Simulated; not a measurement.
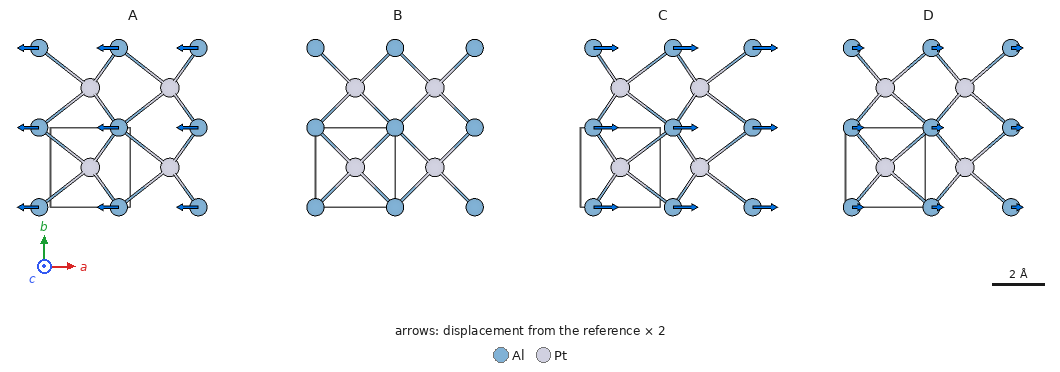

Solid AlPt (Pm-3m): the whole Al sublattice is shifted rigidly, towards the nearest copy of atom 1 (Al) at 3.092 Å, all else fixed. Style: ball-and-stick. Shown: the cell of the calculation, repeated 2 × 2 × 3 with one cell outlined, along the c axis. Blue arrows: displacements from the reference.

These are results of DFT PBEsol, scalar-relativistic, plane waves, PAW, not measurements. Set-up: plane-wave cutoff 420 eV; k-point mesh 16 × 16 × 16; occupations gaussian; smearing width 0.15 eV; no spin polarisation. Energies (free energies at the smearing named) are counted from the cell as listed in its source, which wasn't relaxed.

> Order these geometries by energy, lowest first.

Lowest first: B (the displacement 0.00 Å, 0 meV/cell), D (the displacement −0.25 Å, 115 meV/cell), A (the displacement 0.4375 Å, 367 meV/cell), C (the displacement −0.50 Å, 485 meV/cell). Over the whole scan: the lowest computed point lies at the displacement 0.00 Å (0 meV/cell). The end points stand at 485 meV/cell (−0.50 Å) and 485 meV/cell (0.50 Å). A fit over the points gives a curvature at zero of about 3.7 eV/Å² per cell. The well is symmetric. At the highest point the shortest interatomic distance is 2.42 Å, against 2.68 Å in the reference. The distortion takes the space group from Pm-3m to P4mm.

Timing: 7 of the runs behind this (PBEsol single point; inputs of 2 atoms) took 3.8 to 20 s of wall time each (median 15 s), on one thread (processor not recorded). The program was a development build.
